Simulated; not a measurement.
## What a change does: band-structure calculation on CsCaBr3

System: CsCaBr3 (5 atoms in the cell).
Method of the first run: DFT, r2SCAN, plane waves, PAW, no spin polarisation.

The structure derives from a Materials Project entry. The geometry comes from this level: r2SCAN (a point of a series of strains). Text and figures count atoms from 1; the logs count them from 0 in places.

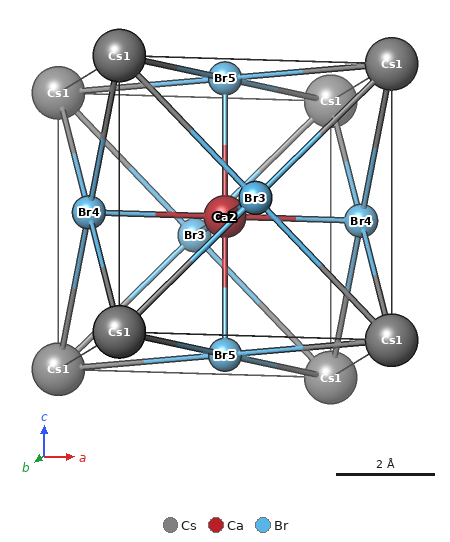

**Figure 1.** The structure as given in the input (ball-and-stick view of the cell of the calculation, seen at an oblique angle; atoms are numbered from 1 in the order of the input).

**The input, the first run**
```yaml
crystal:
  lattice:
    - [5.7066290763, 0.0, 0.0]
    - [0.0, 5.7066290763, 0.0]
    - [0.0, 0.0, 5.7066290763]
  atoms:
    - { symbol: Cs, position: [0.0, 0.0, 0.0] }
    - { symbol: Ca, position: [0.5, 0.5, 0.5] }
    - { symbol: Br, position: [0.5, 0.0, 0.5] }
    - { symbol: Br, position: [0.0, 0.5, 0.5] }
    - { symbol: Br, position: [0.5, 0.5, 0.0] }
kpoints:
  mp_grid: { grid: [4, 4, 4] }
  band_path:
    path: [[0.0, 0.0, 0.0], [0.0, 0.5, 0.0], [0.5, 0.5, 0.0], [0.5, 0.5, 0.5]]
    npoints: 1
hamiltonian:
  xc: r2scan
scf:
  occupations: { method: fixed }
  n_extra_bands: 5
output:
  forces: true
  stress: true
  eigenvalues: true
```

Command:
```bash
dft run input.yaml --threads 4 --pin off --max-ram 4608MiB --backend cpu --events-out ev --progress --plain --runs-dir out
```

Hardware: 4 threads of Arm Neoverse V1, 24 GiB of memory available, shared host.

**Output, shortened to warnings, some set-up lines, iterations and results (the first run)**
```
Basis set: ecut = 500 eV, 4729 PW (Γ), exchange–correlation on 180×180×180 points (64 copies of the dense FFT grid, shifted against one another)
Symmetry: 48 space group operations
k-points: 10 of 64
Initial density: superposition of atomic densities (neutral atoms: chi_scale 0, normalization atom), corrected by the library's trained network
[...]
SCF iter   1: F=—  HF=-15897.403552 eV  |F-HF|=—  |Δ(HF+E_count)|=         —  Δρ=3.20e-3  dr2=2.87e-2  dr2_τ=1.12e-2  ethr=1.77e-3  ⟨swp⟩=6.8  Hψ=1242  notcnv=0  defer=26
SCF iter   2: F=—  HF=-15897.449666 eV  |F-HF|=—  |Δ(HF+E_count)|=   4.61e-2  Δρ=1.42e-3  dr2=5.78e-3  dr2_τ=2.37e-4  ethr=7.16e-5  ⟨swp⟩=4.5  Hψ=616  notcnv=0  defer=27
SCF iter   3: F=—  HF=-15897.448159 eV  |F-HF|=—  |Δ(HF+E_count)|=   1.51e-3  Δρ=2.94e-4  dr2=1.44e-4  dr2_τ=2.28e-5  ethr=1.44e-5  ⟨swp⟩=4.4  Hψ=537  notcnv=0  defer=24
SCF iter   4: F=—  HF=-15897.448199 eV  |F-HF|=—  |Δ(HF+E_count)|=   3.97e-5  Δρ=6.31e-5  dr2=7.10e-6  dr2_τ=1.53e-6  ethr=3.60e-7  ⟨swp⟩=2.2  Hψ=466  notcnv=0  defer=24
SCF iter   5: F=—  HF=-15897.448153 eV  |F-HF|=—  |Δ(HF+E_count)|=   4.55e-5  Δρ=1.48e-5  dr2=4.03e-7  dr2_τ=4.05e-8  ethr=1.77e-8  ⟨swp⟩=2.5  Hψ=473  notcnv=0  defer=24
SCF iter   6: F=-15897.448154 eV  HF=-15897.448154 eV  |F-HF|=8.15e-9  |Δ(HF+E_count)|=   3.46e-7  Δρ=1.98e-6  dr2=9.91e-9  dr2_τ=1.01e-9  ethr=2.50e-10  ⟨swp⟩=17.9  Hψ=1850  …
SCF 1 converged in 6 iterations: F = -15897.448154 eV  dr2 = 9.91e-9
NSCF: frozen V_eff on 4 k-points
SCF converged after 6 iterations
Free energy (F): -15897.448154 eV
Harris-Foulkes:  -15897.448154 eV  (|F-HF|=8.15e-9)
Internal energy: -15897.448154 eV  (E = F + TS)
E sigma→0 (E₀):  -15897.448154 eV
Fermi energy:    1.867968 eV
--- Per-component energies (eV) ---
  E_band       = -309.045173
  E_kinetic    = 824.113378
  E_local      = -1920.822120  (includes V_loc(G=0)·N_el)
  E_nonlocal   = 302.019774
  E_hartree    = 620.763299
  E_xc         = -1054.559319
  E_vxc        = -679.314363  (∫ρ·V_xc dr)
  E_paw        = -12767.340004  (= ΣΔE_a)
  E_vpaw       = -112.643988  (= ΣTr[D̂ρ^β])
  E_aug_tail   = -0.000004  (compensation charges beyond the density's cutoff)
  E_vtau       = 36.073703  (kinetic-family band-sum trace: ∫τ·v_τ [+ j·A + Jᵃ·Aᵃ] dr)
  E_ewald      = -1900.977790
  E_core_change = -0.645367  (= ΣΔE_core)
  E_smearing   = -0.000000  (= −TS)
  E_closure    = 0.000000  (closes the sum)
  Σ components = -15897.448154   (vs F -15897.448154, Δ=0.00e0)
--- Forces (eV/Å), atoms counted from 1 ---
  atom   1  Cs    -0.00000000    -0.00000000    -0.00000000
  atom   2  Ca    -0.00000000     0.00000000     0.00000000
  atom   3  Br     0.00000000    -0.00000000    -0.00000000
  atom   4  Br     0.00000000     0.00000000    -0.00000000
  atom   5  Br     0.00000000     0.00000000     0.00000000
  max |Σ_I F_I| component: 1.89e-29 eV/Å
--- Stress (GPa, compression-positive) ---
        0.016397       0.000000      -0.000000
        0.000000       0.016397       0.000000
        0.000000      -0.000000       0.016397
  P = ⅓ Tr σ = 0.0164 GPa (0.164 kbar)
```

For the second run the input was changed thus:
```diff
-    - [0.0, 5.7066290763, 0.0]
+    - [0.0, 5.5645340123, 0.0]
```

Predict how the results change.

With the same functional and potentials, the second run lies 4.0 meV per atom higher. The gap on the mesh goes from 5.20 to 5.26 eV. The pressure goes from 0.02 to 0.65 GPa. The volume per atom goes from 37.17 to 36.24 Å³. The number of SCF iterations is the same. The irreducible k-points go from 10 to 18. The plane waves at Γ go from 4729 to 4601. On the same kind of shared host the second run took about 1.6 times as long.

**Output, shortened to warnings, some set-up lines, iterations and results (the second run)**
```
Basis set: ecut = 500 eV, 4601 PW (Γ), exchange–correlation on 180×180×180 points (64 copies of the dense FFT grid, shifted against one another)
Symmetry: 16 space group operations
k-points: 18 of 64
Initial density: superposition of atomic densities (neutral atoms: chi_scale 0, normalization atom), corrected by the library's trained network
[...]
SCF iter   1: F=—  HF=-15897.380571 eV  |F-HF|=—  |Δ(HF+E_count)|=         —  Δρ=3.23e-3  dr2=2.83e-2  dr2_τ=1.20e-2  ethr=1.77e-3  ⟨swp⟩=6.7  Hψ=2088  notcnv=0  defer=43
SCF iter   2: F=—  HF=-15897.429539 eV  |F-HF|=—  |Δ(HF+E_count)|=   4.90e-2  Δρ=1.44e-3  dr2=5.62e-3  dr2_τ=2.42e-4  ethr=7.08e-5  ⟨swp⟩=4.3  Hψ=1099  notcnv=0  defer=50
SCF iter   3: F=—  HF=-15897.428112 eV  |F-HF|=—  |Δ(HF+E_count)|=   1.43e-3  Δρ=2.97e-4  dr2=1.44e-4  dr2_τ=2.23e-5  ethr=1.40e-5  ⟨swp⟩=4.3  Hψ=931  notcnv=0  defer=52
SCF iter   4: F=—  HF=-15897.428149 eV  |F-HF|=—  |Δ(HF+E_count)|=   3.73e-5  Δρ=6.70e-5  dr2=7.28e-6  dr2_τ=1.73e-6  ethr=3.60e-7  ⟨swp⟩=2.0  Hψ=798  notcnv=0  defer=52
SCF iter   5: F=—  HF=-15897.428111 eV  |F-HF|=—  |Δ(HF+E_count)|=   3.79e-5  Δρ=1.60e-5  dr2=4.33e-7  dr2_τ=4.03e-8  ethr=1.82e-8  ⟨swp⟩=2.4  Hψ=787  notcnv=0  defer=47
SCF iter   6: F=-15897.428111 eV  HF=-15897.428111 eV  |F-HF|=8.31e-9  |Δ(HF+E_count)|=   3.79e-7  Δρ=2.04e-6  dr2=9.70e-9  dr2_τ=9.59e-10  ethr=2.50e-10  ⟨swp⟩=16.9  Hψ=3378 …
SCF 1 converged in 6 iterations: F = -15897.428111 eV  dr2 = 9.70e-9
NSCF: frozen V_eff on 4 k-points
SCF converged after 6 iterations
Free energy (F): -15897.428111 eV
Harris-Foulkes:  -15897.428111 eV  (|F-HF|=8.31e-9)
Internal energy: -15897.428111 eV  (E = F + TS)
E sigma→0 (E₀):  -15897.428111 eV
Fermi energy:    2.088519 eV
--- Per-component energies (eV) ---
  E_band       = -300.556539
  E_kinetic    = 825.301556
  E_local      = -1898.749933  (includes V_loc(G=0)·N_el)
  E_nonlocal   = 302.243449
  E_hartree    = 613.608307
  E_xc         = -1055.056975
  E_vxc        = -679.858825  (∫ρ·V_xc dr)
  E_paw        = -12767.379480  (= ΣΔE_a)
  E_vpaw       = -112.679877  (= ΣTr[D̂ρ^β])
  E_aug_tail   = -0.000005  (compensation charges beyond the density's cutoff)
  E_vtau       = 35.968765  (kinetic-family band-sum trace: ∫τ·v_τ [+ j·A + Jᵃ·Aᵃ] dr)
  E_ewald      = -1916.749664
  E_core_change = -0.645367  (= ΣΔE_core)
  E_smearing   = -0.000000  (= −TS)
  E_closure    = 0.000000  (closes the sum)
  Σ components = -15897.428111   (vs F -15897.428111, Δ=0.00e0)
--- Forces (eV/Å), atoms counted from 1 ---
  atom   1  Cs    -0.00000000     0.00000000     0.00000000
  atom   2  Ca     0.00000000     0.00000000    -0.00000000
  atom   3  Br     0.00000000     0.00000000     0.00000000
  atom   4  Br     0.00000000     0.00000000     0.00000000
  atom   5  Br     0.00000000     0.00000000     0.00000000
  max |Σ_I F_I| component: 2.23e-29 eV/Å
--- Stress (GPa, compression-positive) ---
        0.256845       0.000000       0.000000
        0.000000       1.437603       0.000000
        0.000000       0.000000       0.256845
  P = ⅓ Tr σ = 0.6504 GPa (6.504 kbar)
```

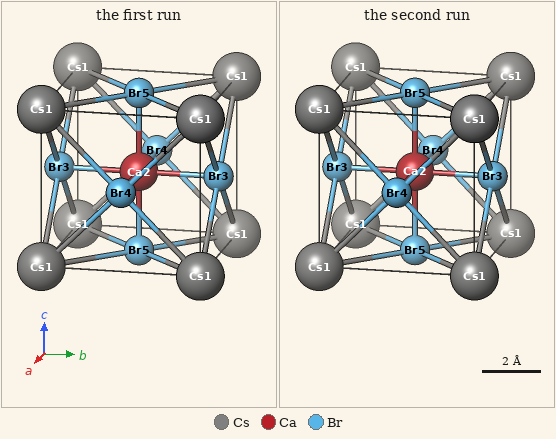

**Figure 2.** The two input geometries at one scale (ball-and-stick view of the cell of the calculation, seen slightly off an axis). No atom moves by more than 0.005 Å relative to the cell. The drawn cell changes as follows: a = c stay at 5.707 Å, b 5.707 → 5.565 Å (−2.5 %); the volume changes by −2.5 %. Among the contacts that change: Ca2–Br3 2.853 → 2.782 Å, Cs1–Br4 4.035 → 3.985 Å.

**The two runs side by side**

```csv
quantity,the first run,the second run
outcome,converged,converged
free energy per atom (eV),−3179.4896,−3179.4856
gap on the mesh (eV),5.20,5.26
pressure (GPa),0.02,0.65
volume per atom (Å³),37.17,36.24
largest force (eV/Å),0.000,0.000
SCF iterations,6,6
irreducible k-points,10,18
plane waves at Γ,4729,4601
wall time (shared host),3.3 s,5.2 s
```
